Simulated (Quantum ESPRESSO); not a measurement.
# Molecular dynamics of NiO$_{2}$ (part 1 of 4)

The run: molecular dynamics of NiO$_{2}$ (P-3m1, 3 atoms in the cell). Method and program: Kohn-Sham DFT of a periodic cell, PBEsol, DFT+U, SSSP 1.3 efficiency PBE, spin-polarised (Quantum ESPRESSO 7.5).

The structure derives from a Materials Project entry.

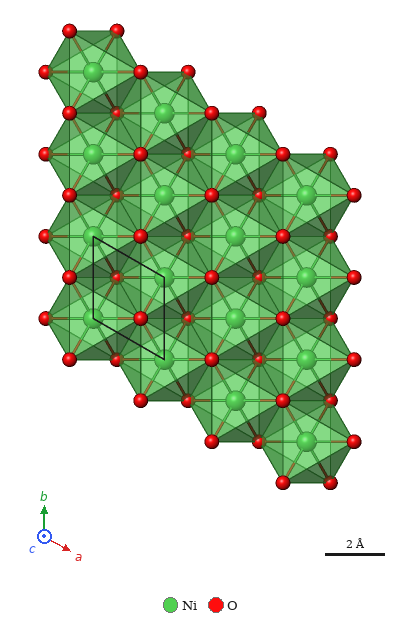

*The input geometry (polyhedral view of the cell of the calculation, repeated 3 × 3 × 1, along the c axis; polyhedra are completed across the faces of the cell).*

Input file:
```
&CONTROL
  calculation = 'md'
  prefix = 'pwscf'
  outdir = './tmp'
  pseudo_dir = './pseudo'
  tprnfor = .true.
  disk_io = 'low'
  nstep = 20
  dt = 40
/
&SYSTEM
  ibrav = 0
  nat = 3
  ntyp = 2
  ecutwfc = 55
  ecutrho = 440
  nbnd = 25
  input_dft = 'pbesol'
  occupations = 'smearing'
  smearing = 'gaussian'
  degauss = 0.00734986
  nspin = 2
  starting_magnetization(1) = 0.0556
  starting_magnetization(2) = 0
  starting_ns_eigenvalue(1,1,1) = 0.317
  starting_ns_eigenvalue(2,1,1) = 0.408
  starting_ns_eigenvalue(3,1,1) = 0.12
  starting_ns_eigenvalue(4,1,1) = 0.841
  starting_ns_eigenvalue(5,1,1) = 0.166
  starting_ns_eigenvalue(1,2,1) = 0.963
  starting_ns_eigenvalue(2,2,1) = 0.505
  starting_ns_eigenvalue(3,2,1) = 0.937
  starting_ns_eigenvalue(4,2,1) = 0.298
  starting_ns_eigenvalue(5,2,1) = 0.221
  nosym = .true.
/
&ELECTRONS
  conv_thr = 1d-08
  electron_maxstep = 120
  mixing_beta = 0.3
/
&IONS
  ion_temperature = 'berendsen'
  tempw = 900
  nraise = 5
  pot_extrapolation = 'second_order'
  wfc_extrapolation = 'second_order'
/
ATOMIC_SPECIES
Ni    58.6934 ni_pbe_v1.4.uspp.F.UPF
O     15.9990 O.pbe-n-kjpaw_psl.0.1.UPF
CELL_PARAMETERS angstrom
   2.7987818650    0.0000000000    0.0000000000
  -1.3993909325    2.4238161948    0.0000000000
   0.0000000000    0.0000000000    4.6182730000
ATOMIC_POSITIONS angstrom
Ni     0.0000000000    0.0000000000    2.3091365000
O     -0.0000000001    1.6158774633    1.3575921494
O      1.3993909326    0.8079387315    3.2606808506
K_POINTS automatic
4 4 2 0 0 0
HUBBARD {atomic}
U Ni-3d 4.5
```

Run on 1 thread of Arm Neoverse V1, 24 GiB of memory available, shared host.

Launched with:
```bash
OMP_NUM_THREADS=1 pw.x -in pw.in > pw.out
```

What the program printed:
```
This program is part of the open-source Quantum ESPRESSO suite
     for quantum simulation of materials; please cite
         "P. Giannozzi et al., J. Phys.:Condens. Matter 21 395502 (2009);
         "P. Giannozzi et al., J. Phys.:Condens. Matter 29 465901 (2017);
         "P. Giannozzi et al., J. Chem. Phys. 152 154105 (2020);
          URL
     in publications or presentations arising from this work. More details at

     file O.pbe-n-kjpaw_psl.0.1.UPF: wavefunction(s)  2P renormalized

     IMPORTANT: XC functional enforced from input :
     Exchange-correlation= PBESOL
                           (   1   4  10   8   0   0   0)
     Any further DFT definition will be discarded
     Please, verify this is what you really want

     G-vector sticks info
     --------------------
     sticks:   dense  smooth     PW     G-vecs:    dense   smooth      PW
     Sum         847     421    151                32957    11621    2311

     Using Slab Decomposition

     bravais-lattice index     =            0
     lattice parameter (alat)  =       5.2889  a.u.
     unit-cell volume          =     211.4194 (a.u.)^3
     number of atoms/cell      =            3
     number of atomic types    =            2
     number of electrons       =        30.00
     number of Kohn-Sham states=           25
     kinetic-energy cutoff     =      55.0000  Ry
     charge density cutoff     =     440.0000  Ry
     scf convergence threshold =      1.0E-08
     mixing beta               =       0.3000
     number of iterations used =            8  plain     mixing
     energy convergence thresh.=      0.0E+00
     force convergence thresh. =      0.0E+00
     Exchange-correlation= PBESOL
                           (   1   4  10   8   0   0   0)
     nstep                     =           20

     Hubbard projectors: atomic
     Hubbard parameters of DFT+U (Dudarev formulation) in eV:
     U(Ni-3d) =  4.5000

     Internal variables: lda_plus_u =T, lda_plus_u_kind = 0

     Internal variables: orbital_resolved =F, hub_pot_fix =F, apply_U = F

     celldm(1)=   5.288931  celldm(2)=   0.000000  celldm(3)=   0.000000
     celldm(4)=   0.000000  celldm(5)=   0.000000  celldm(6)=   0.000000

     crystal axes: (cart. coord. in units of alat)
               a(1) = (   1.000000   0.000000   0.000000 )
               a(2) = (  -0.500000   0.866025   0.000000 )
               a(3) = (   0.000000   0.000000   1.650101 )

     reciprocal axes: (cart. coord. in units 2 pi/alat)
               b(1) = (  1.000000  0.577350 -0.000000 )
               b(2) = (  0.000000  1.154701  0.000000 )
               b(3) = (  0.000000 -0.000000  0.606023 )

     PseudoPot. # 1 for Ni read from file:
     ni_pbe_v1.4.uspp.F.UPF
     Pseudo is Ultrasoft + core correction, Zval = 18.0
     Generated by new atomic code, or converted to UPF format
     Using radial grid of  865 points,  6 beta functions with:
                l(1) =   0
                l(2) =   0
                l(3) =   1
                l(4) =   1
                l(5) =   2
                l(6) =   2
     Q(r) pseudized with 10 coefficients,  rinner =    0.980   0.980   0.980
                                                       0.980   0.980

     PseudoPot. # 2 for O  read from file:
     O.pbe-n-kjpaw_psl.0.1.UPF
     Pseudo is Projector augmented-wave + core cor, Zval =  6.0
     Generated using "atomic" code by A. Dal Corso  v.5.0.99 svn rev. 10869
     Shape of augmentation charge: BESSEL
     Using radial grid of 1095 points,  4 beta functions with:
                l(1) =   0
                l(2) =   0
                l(3) =   1
                l(4) =   1
     Q(r) pseudized with 0 coefficients

     atomic species   valence    mass     pseudopotential
     Ni               18.00    58.69340     Ni( 1.00)
     O                 6.00    15.99900     O ( 1.00)

     Starting magnetic structure
     atomic species   magnetization
     Ni              0.056
     O               0.000

     No symmetry found

   Cartesian axes

     site n.     atom                  positions (alat units)
         1        Ni     tau(   1) = (   0.0000000   0.0000000   0.8250505  )
         2        O      tau(   2) = (  -0.0000000   0.5773503   0.4850654  )
         3        O      tau(   3) = (   0.5000000   0.2886751   1.1650357  )

     number of k points=    20  Gaussian smearing, width (Ry)=  0.0073
                       cart. coord. in units 2pi/alat
        k(    1) = (   0.0000000   0.0000000   0.0000000), wk =   0.0312500
        k(    2) = (   0.0000000   0.0000000  -0.3030117), wk =   0.0312500
        k(    3) = (   0.0000000   0.2886751   0.0000000), wk =   0.0625000
        k(    4) = (   0.0000000   0.2886751  -0.3030117), wk =   0.0625000
        k(    5) = (   0.0000000  -0.5773503   0.0000000), wk =   0.0312500
        k(    6) = (   0.0000000  -0.5773503  -0.3030117), wk =   0.0312500
        k(    7) = (   0.2500000   0.1443376   0.0000000), wk =   0.0625000
        k(    8) = (   0.2500000   0.1443376  -0.3030117), wk =   0.0625000
        k(    9) = (   0.2500000   0.4330127   0.0000000), wk =   0.0625000
        k(   10) = (   0.2500000   0.4330127  -0.3030117), wk =   0.0625000
        k(   11) = (   0.2500000  -0.4330127   0.0000000), wk =   0.0625000
        k(   12) = (   0.2500000  -0.4330127  -0.3030117), wk =   0.0625000
        k(   13) = (   0.2500000  -0.1443376   0.0000000), wk =   0.0625000
        k(   14) = (   0.2500000  -0.1443376  -0.3030117), wk =   0.0625000
        k(   15) = (  -0.5000000  -0.2886751   0.0000000), wk =   0.0312500
        k(   16) = (  -0.5000000  -0.2886751  -0.3030117), wk =   0.0312500
        k(   17) = (  -0.5000000   0.0000000   0.0000000), wk =   0.0625000
        k(   18) = (  -0.5000000   0.0000000  -0.3030117), wk =   0.0625000
        k(   19) = (  -0.5000000  -0.8660254   0.0000000), wk =   0.0312500
        k(   20) = (  -0.5000000  -0.8660254  -0.3030117), wk =   0.0312500

     Dense  grid:    32957 G-vectors     FFT dimensions: (  36,  36,  60)

     Smooth grid:    11621 G-vectors     FFT dimensions: (  25,  25,  45)

     Check: negative core charge=   -0.000008
     Generating pointlists ...
     new r_m :   0.2764 (alat units)  1.4618 (a.u.) for type    1
     new r_m :   0.2764 (alat units)  1.4618 (a.u.) for type    2

     Initial potential from superposition of free atoms

     starting charge      28.0000, renormalised to      30.0000

     STARTING HUBBARD OCCUPATIONS:

     =================== HUBBARD OCCUPATIONS ===================
     ------------------------ ATOM    1 ------------------------
     Tr[ns(  1)] (up, down, total) =   5.00000  3.00000  8.00000
     Atomic magnetic moment for atom   1 =   2.00000
     SPIN  1
     eigenvalues:
       1.000  1.000  1.000  1.000  1.000
     eigenvectors (columns):
       1.000  0.000  0.000  0.000  0.000
       0.000  1.000  0.000  0.000  0.000
       0.000  0.000  1.000  0.000  0.000
       0.000  0.000  0.000  1.000  0.000
       0.000  0.000  0.000  0.000  1.000
     occupation matrix ns (before diag.):
       1.000  0.000  0.000  0.000  0.000
       0.000  1.000  0.000  0.000  0.000
       0.000  0.000  1.000  0.000  0.000
       0.000  0.000  0.000  1.000  0.000
       0.000  0.000  0.000  0.000  1.000
     SPIN  2
     eigenvalues:
       0.600  0.600  0.600  0.600  0.600
     eigenvectors (columns):
       1.000  0.000  0.000  0.000  0.000
       0.000  1.000  0.000  0.000  0.000
       0.000  0.000  1.000  0.000  0.000
       0.000  0.000  0.000  1.000  0.000
       0.000  0.000  0.000  0.000  1.000
     occupation matrix ns (before diag.):
       0.600  0.000  0.000  0.000  0.000
       0.000  0.600  0.000  0.000  0.000
       0.000  0.000  0.600  0.000  0.000
       0.000  0.000  0.000  0.600  0.000
       0.000  0.000  0.000  0.000  0.600

     Number of occupied Hubbard levels =    8.0000

     Atomic wfc used for Hubbard projectors are NOT orthogonalized

     Starting wfcs are   21 randomized atomic wfcs +    4 random wfcs

     Self-consistent Calculation

     iteration #  1     ecut=    55.00 Ry     beta= 0.30
     Davidson diagonalization with overlap
     ethr =  1.00E-02,  avg # of iterations =  6.0

     =================== HUBBARD OCCUPATIONS ===================
     ------------------------ ATOM    1 ------------------------
     Tr[ns(  1)] (up, down, total) =   2.76826  1.38689  4.15515
     Atomic magnetic moment for atom   1 =   1.38136
     SPIN  1
     eigenvalues:
       0.208  0.208  0.765  0.793  0.793
     eigenvectors (columns):
      -0.000  0.000 -1.000 -0.001  0.002
       0.539 -0.605 -0.001  0.483 -0.331
      -0.605 -0.539  0.001  0.330  0.483
       0.437  0.389  0.001  0.458  0.669
      -0.389  0.437 -0.001  0.669 -0.457
     occupation matrix ns (before diag.):
       0.765 -0.000  0.000  0.000 -0.000
      -0.000  0.409 -0.000 -0.000  0.278
       0.000 -0.000  0.409  0.278 -0.000
       0.000 -0.000  0.278  0.593 -0.000
      -0.000  0.278 -0.000 -0.000  0.593
     SPIN  2
     eigenvalues:
       0.148  0.148  0.308  0.391  0.391
     eigenvectors (columns):
       0.000  0.000 -1.000 -0.000  0.000
       0.528  0.580 -0.000  0.620  0.030
       0.580 -0.528 -0.000  0.030 -0.620
      -0.459  0.418 -0.000  0.038 -0.783
      -0.418 -0.459 -0.000  0.783  0.038
     occupation matrix ns (before diag.):
       0.308 -0.000 -0.000 -0.000 -0.000
      -0.000  0.242 -0.000  0.000  0.118
      -0.000 -0.000  0.242  0.118 -0.000
      -0.000  0.000  0.118  0.298  0.000
      -0.000  0.118 -0.000  0.000  0.298

     Number of occupied Hubbard levels =    4.1552

     WARNING!!! Modifying starting ns matrices according to input values

     =================== HUBBARD OCCUPATIONS ===================
     ------------------------ ATOM    1 ------------------------
     Tr[ns(  1)] (up, down, total) =   1.85200  2.92400  4.77600
     Atomic magnetic moment for atom   1 =  -1.07200
     SPIN  1
     eigenvalues:
       0.120  0.166  0.317  0.408  0.841
     eigenvectors (columns):
       1.000  0.002 -0.000 -0.000 -0.001
       0.001 -0.331  0.539  0.605  0.483
      -0.001  0.483 -0.605  0.539  0.330
      -0.001  0.669  0.437 -0.389  0.458
       0.001 -0.457 -0.389 -0.437  0.669
     occupation matrix ns (before diag.):
       0.120 -0.000 -0.000 -0.000 -0.000
      -0.000  0.456  0.138  0.128  0.123
      -0.000  0.138  0.365  0.011  0.128
      -0.000  0.128  0.011  0.373  0.222
      -0.000  0.123  0.128  0.222  0.537
     SPIN  2
     eigenvalues:
       0.221  0.298  0.505  0.937  0.963
     eigenvectors (columns):
       0.000 -0.000 -0.000 -1.000  0.000
       0.030  0.620 -0.580 -0.000  0.528
      -0.620  0.030  0.528 -0.000  0.580
      -0.783  0.038 -0.418 -0.000 -0.459
       0.038  0.783  0.459 -0.000 -0.418
     occupation matrix ns (before diag.):
       0.937  0.000  0.000  0.000  0.000
       0.000  0.553  0.142 -0.109 -0.202
       0.000  0.142  0.550 -0.260 -0.109
       0.000 -0.109 -0.260  0.427  0.090
       0.000 -0.202 -0.109  0.090  0.458

     Number of occupied Hubbard levels =    4.7760

     total energy              =    -416.04395529 Ry
     estimated scf accuracy    <      28.12371441 Ry

     total magnetization       =     1.45 Bohr mag/cell
     absolute magnetization    =     1.47 Bohr mag/cell

     iteration #  2     ecut=    55.00 Ry     beta= 0.30
     Davidson diagonalization with overlap
     ethr =  1.00E-02,  avg # of iterations =  3.0

     total energy              =    -423.68752420 Ry
     estimated scf accuracy    <      15.53932088 Ry

     total magnetization       =     0.12 Bohr mag/cell
     absolute magnetization    =     0.14 Bohr mag/cell

     iteration #  3     ecut=    55.00 Ry     beta= 0.30
     Davidson diagonalization with overlap
     ethr =  1.00E-02,  avg # of iterations =  2.0

     total energy              =    -424.69531997 Ry
     estimated scf accuracy    <       1.13518251 Ry

     total magnetization       =    -0.00 Bohr mag/cell
     absolute magnetization    =     0.09 Bohr mag/cell

     iteration #  4     ecut=    55.00 Ry     beta= 0.30
     Davidson diagonalization with overlap
     ethr =  3.78E-03,  avg # of iterations =  1.1

     total energy              =    -424.82468459 Ry
     estimated scf accuracy    <       0.38819394 Ry

     total magnetization       =    -0.00 Bohr mag/cell
     absolute magnetization    =     0.12 Bohr mag/cell

     iteration #  5     ecut=    55.00 Ry     beta= 0.30
     Davidson diagonalization with overlap
     ethr =  1.29E-03,  avg # of iterations =  2.0

     total energy              =    -424.87364896 Ry
     estimated scf accuracy    <       1.53965921 Ry

     total magnetization       =    -0.00 Bohr mag/cell
     absolute magnetization    =     0.05 Bohr mag/cell

     iteration #  6     ecut=    55.00 Ry     beta= 0.30
     Davidson diagonalization with overlap
     ethr =  1.29E-03,  avg # of iterations =  1.1

     total energy              =    -424.97602759 Ry
     estimated scf accuracy    <       0.07871598 Ry

     total magnetization       =     0.00 Bohr mag/cell
     absolute magnetization    =     0.07 Bohr mag/cell

     iteration #  7     ecut=    55.00 Ry     beta= 0.30
     Davidson diagonalization with overlap
     ethr =  2.62E-04,  avg # of iterations =  1.4

     total energy              =    -424.98745114 Ry
     estimated scf accuracy    <       0.00695218 Ry

     total magnetization       =    -0.00 Bohr mag/cell
     absolute magnetization    =     0.07 Bohr mag/cell

     iteration #  8     ecut=    55.00 Ry     beta= 0.30
     Davidson diagonalization with overlap
     ethr =  2.32E-05,  avg # of iterations =  2.0

     total energy              =    -424.98772500 Ry
     estimated scf accuracy    <       0.00068035 Ry

     total magnetization       =    -0.00 Bohr mag/cell
     absolute magnetization    =     0.05 Bohr mag/cell

     iteration #  9     ecut=    55.00 Ry     beta= 0.30
     Davidson diagonalization with overlap
     ethr =  2.27E-06,  avg # of iterations =  1.9

     total energy              =    -424.98780301 Ry
     estimated scf accuracy    <       0.00090040 Ry

     total magnetization       =     0.00 Bohr mag/cell
     absolute magnetization    =     0.05 Bohr mag/cell

     iteration # 10     ecut=    55.00 Ry     beta= 0.30
     Davidson diagonalization with overlap
     ethr =  2.27E-06,  avg # of iterations =  1.0

     total energy              =    -424.98786541 Ry
     estimated scf accuracy    <       0.00004503 Ry

     total magnetization       =    -0.00 Bohr mag/cell
     absolute magnetization    =     0.04 Bohr mag/cell

[... 135 further cycles ...]
     iteration #  5     ecut=    55.00 Ry     beta= 0.30
     Davidson diagonalization with overlap
     ethr =  1.20E-09,  avg # of iterations =  1.9

     total energy              =    -424.97571828 Ry
     estimated scf accuracy    <       0.00000011 Ry

     total magnetization       =     0.00 Bohr mag/cell
     absolute magnetization    =     0.00 Bohr mag/cell

     iteration #  6     ecut=    55.00 Ry     beta= 0.30
     Davidson diagonalization with overlap
     ethr =  3.68E-10,  avg # of iterations =  1.0

     total energy              =    -424.97571827 Ry
     estimated scf accuracy    <       0.00000002 Ry

     total magnetization       =    -0.00 Bohr mag/cell
     absolute magnetization    =     0.00 Bohr mag/cell

     iteration #  7     ecut=    55.00 Ry     beta= 0.30
     Davidson diagonalization with overlap
     ethr =  5.44E-11,  avg # of iterations =  2.0

     Magnetic moment per site  (integrated on atomic sphere of radius R)
     atom   1 (R=0.261)  charge= 14.7752  magn=  0.0000
     atom   2 (R=0.261)  charge=  4.8237  magn= -0.0000
     atom   3 (R=0.261)  charge=  4.8202  magn=  0.0000

     End of self-consistent calculation

     =================== HUBBARD OCCUPATIONS ===================
     ------------------------ ATOM    1 ------------------------
     Tr[ns(  1)] (up, down, total) =   4.25966  4.25966  8.51932
     Atomic magnetic moment for atom   1 =   0.00000
     SPIN  1
     eigenvalues:
       0.643  0.648  0.987  0.990  0.992
     eigenvectors (columns):
       0.000  0.000 -0.912  0.146 -0.383
      -0.521 -0.550 -0.266 -0.131  0.582
       0.597 -0.494 -0.058 -0.621 -0.098
      -0.452  0.441 -0.046 -0.753 -0.178
       0.409  0.509 -0.303 -0.091  0.688
     occupation matrix ns (before diag.):
       0.988 -0.001 -0.000 -0.000 -0.001
      -0.001  0.793  0.015  0.001  0.170
      -0.000  0.015  0.783  0.168  0.001
      -0.000  0.001  0.168  0.853 -0.013
      -0.001  0.170  0.001 -0.013  0.844
     SPIN  2
     eigenvalues:
       0.643  0.648  0.987  0.990  0.992
     eigenvectors (columns):
       0.000  0.000 -0.912  0.146 -0.383
      -0.521 -0.550 -0.266 -0.131  0.582
       0.597 -0.494 -0.058 -0.621 -0.098
      -0.452  0.441 -0.046 -0.753 -0.178
       0.409  0.509 -0.303 -0.091  0.688
     occupation matrix ns (before diag.):
       0.988 -0.001 -0.000 -0.000 -0.001
      -0.001  0.793  0.015  0.001  0.170
      -0.000  0.015  0.783  0.168  0.001
      -0.000  0.001  0.168  0.853 -0.013
      -0.001  0.170  0.001 -0.013  0.844

     Number of occupied Hubbard levels =    8.5193

 ------ SPIN UP ------------

          k = 0.0000 0.0000 0.0000 (  1449 PWs)   bands (ev):

   -96.6237 -57.2070 -57.0342 -56.7827 -12.8125 -10.0151   0.2428   0.7281
     0.8712   3.1823   3.6169   5.6572   5.9525   6.0702   6.3606   9.0612
     9.7995  14.7763  18.1594  21.8340  26.2792  27.3715  30.4978  30.8215
    31.4944

          k = 0.0000 0.0000-0.3030 (  1472 PWs)   bands (ev):

   -96.6237 -57.2070 -57.0342 -56.7828 -12.7275 -10.1849   0.7198   0.7358
     0.9232   3.1781   3.6156   5.0408   5.6559   6.1274   6.3891   9.1011
     9.8226  16.8284  17.0642  20.8797  26.4287  27.2388  28.9426  30.0611
    31.1243

          k = 0.0000 0.2887 0.0000 (  1451 PWs)   bands (ev):

   -96.6209 -57.2284 -57.0469 -56.7789 -12.0164 -10.1961   0.4701   1.1915
     1.5088   2.3022   2.7879   4.6964   5.6988   5.8960   6.4826   8.3105
     9.2235  16.9564  20.3316  21.9857  23.2432  25.7851  28.0584  28.5249
    31.4129

          k = 0.0000 0.2887-0.3030 (  1456 PWs)   bands (ev):
```

The PBEsol+U dynamics run behind this (3 atoms in its input) took 6.7 min (wall time) on one thread of Arm Neoverse V1. The machine was shared with other jobs.
